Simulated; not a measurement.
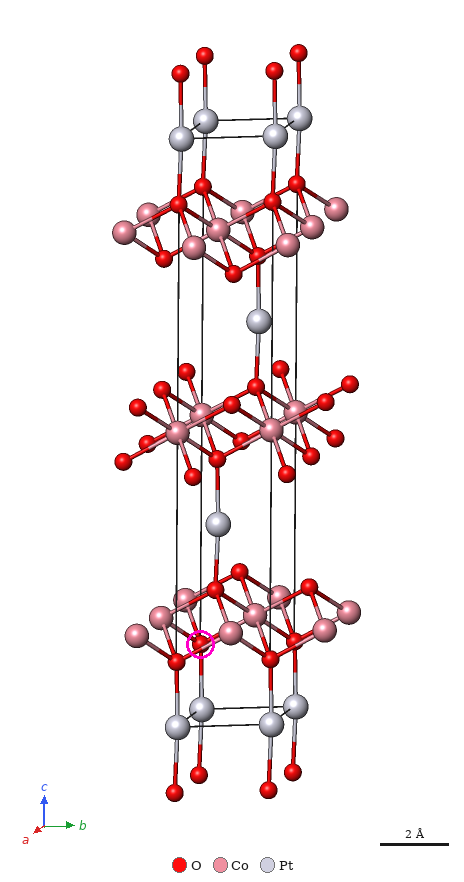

We look at a ball-and-stick model of the crystal slightly off an axis. The drawn cell (a repeat of the simulation cell) is drawn as a box. Every bond is drawn to its end, so some atoms lie outside the box.

Size of the cell: a = 2.79 Å, b = 2.86 Å, c = 17.65 Å, α = 90.42°, β = 91.45°, γ = 118.96°.

The composition is CoPtO2.

Describe the environment of the Pt atoms.

Each Pt has two O in a linear arrangement at about 2.0 Å. Some metal-metal contacts may not be counted.

Look at the ringed atom: what is it and what does it bond to?

It is an oxygen atom, bonded to three Co and one Pt in a distorted tetrahedral arrangement (about 1.8 to 2.0 Å to Co, 2.0 Å to Pt).

Give the coordination environment of Co.

Six O in a distorted octahedral arrangement at about 1.8 to 2.0 Å. Some metal-metal contacts may not be counted.

Is the bonded network molecular, chain-like, layered or three-dimensional?

The bonds build a three-dimensional framework.

The structure was taken from a structure listed in the Materials Project. The cell was then strained or its atoms displaced on purpose. It was the input of a calculation with the program.

At this level of theory the run's own cell isn't at rest (forces up to 3.0 eV/Å), so its distances can differ from those at equilibrium, the more so the softer the solid.

Time and hardware: the PBEsol single point behind this (4 atoms in its input) took 1.7 min of wall time on 2 threads of Intel Xeon 6975P-C (Granite Rapids), with a peak memory of 2.9 GiB. The command was `dft run input.yaml --threads 2 --pin off --max-ram 5120MiB --backend cpu --events-out ev --progress --plain --runs-dir out`. The host was shared, and the program was a development build.
